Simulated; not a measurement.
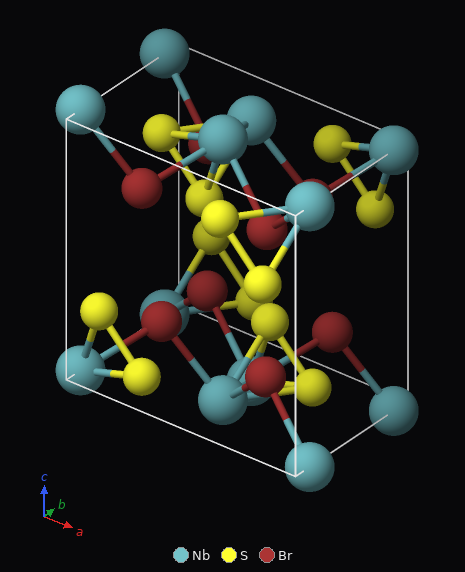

The crystal in a ball-and-stick representation, seen slightly off an axis. The frame is the conventional unit cell; atoms at its boundary are shown with their periodic copies.

The box has a = 6.55 Å, b = 11.33 Å, c = 6.86 Å, α = 90.00°, β = 110.20°, γ = 90.00°.

The composition is NbS2Br2.

> What are the crystal system and the lattice centring?

Base-centred monoclinic.

> Name the space group.

C2/m (No. 12), with Nb on 4g, S on 4i, S on 4i and Br on 8j.

> What kind of network do the bonds form?

The contacts within bonding distance build NbS2Br2 layers parallel to (001).

The cell started as a structure based on an entry of the Materials Project. The geometry was optimised with the program, DFT PBE+D3(BJ), scalar-relativistic, plane waves, PAW.

The PBE+D3(BJ) cell relaxation behind this (10 atoms in its input) took 69 s of wall time on 2 threads of Arm Neoverse V1, with a peak memory of 0.66 GiB. The host was shared, and the program was a development build.
